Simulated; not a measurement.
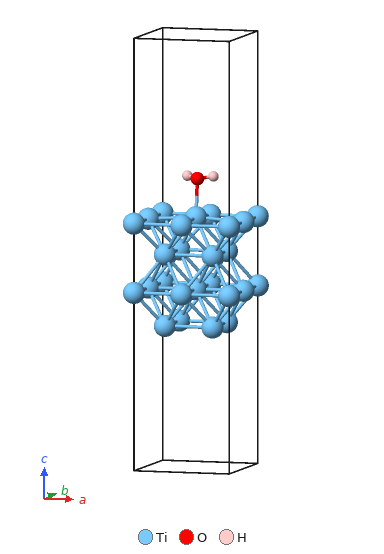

Figure: ball-and-stick view slightly off an axis. Lines trace the edges of the simulation cell. Cell: a = 5.710 Å, b = 5.710 Å, c = 25.015 Å, α = 90.00°, β = 90.00°, γ = 90.00°.

The formula is Ti16H2O. The cell comprises 1 formula unit: 16 Ti, 2 H, 1 O.

It goes back to a structure based on an entry of the Crystallography Open Database, from which, or from its relaxed cell, a slab was cut and an adsorbate added. The atoms were relaxed in a fixed cell with DFT PBE+D3(BJ), scalar-relativistic, plane waves, PAW, but for eight held in place.

Timing: the PBE+D3(BJ) relaxation behind this (19 atoms in its input) took 8.1 min (wall time) on 4 threads of Arm Neoverse V1, with a peak memory of 2.3 GiB. The host was shared, and the program was a development build.
